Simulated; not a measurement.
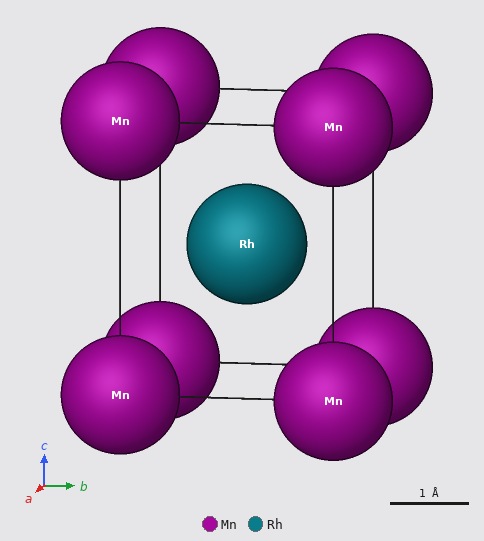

The image is a spheres-only drawing of a crystal, viewed slightly off an axis. Lines trace the edges of the conventional unit cell.

MnRh, space group P4/mmm (No. 123), a = 2.78 Å, b = 2.78 Å, c = 3.56 Å, α = 90.00°, β = 90.00°, γ = 90.00°.

Level of theory and settings: unnamed code, DFT PBE, scalar-relativistic, plane waves, PAW, a kinetic-energy cutoff of 420 eV, 12×12×10 k-points, Gaussian smearing of 0.05 eV, collinear spins. The state is ferromagnetic, in a cell of 2 atoms.

### Metal or not?

No gap: in this calculation bands cross the Fermi level.

### Under what pressure is the structure?

The computed pressure is 0.3 GPa (compressed: it would expand). The stress isn't hydrostatic: its largest component is 4.6 GPa in size.

Origin of the cell: a structure as deposited in the Crystallography Open Database. Earlier steps of the study, as a rule a relaxation of our own, may have changed the cell and positions, so they can lie some per cent off the listed ones. A calculation with the program used it as input.

Time and hardware: the PBE single point behind this (2 atoms in its input) took 5.7 s of wall time on 4 threads of Arm Neoverse V1, with a peak memory of 0.47 GiB. The host was shared, so the time is rough. The program was a development build.
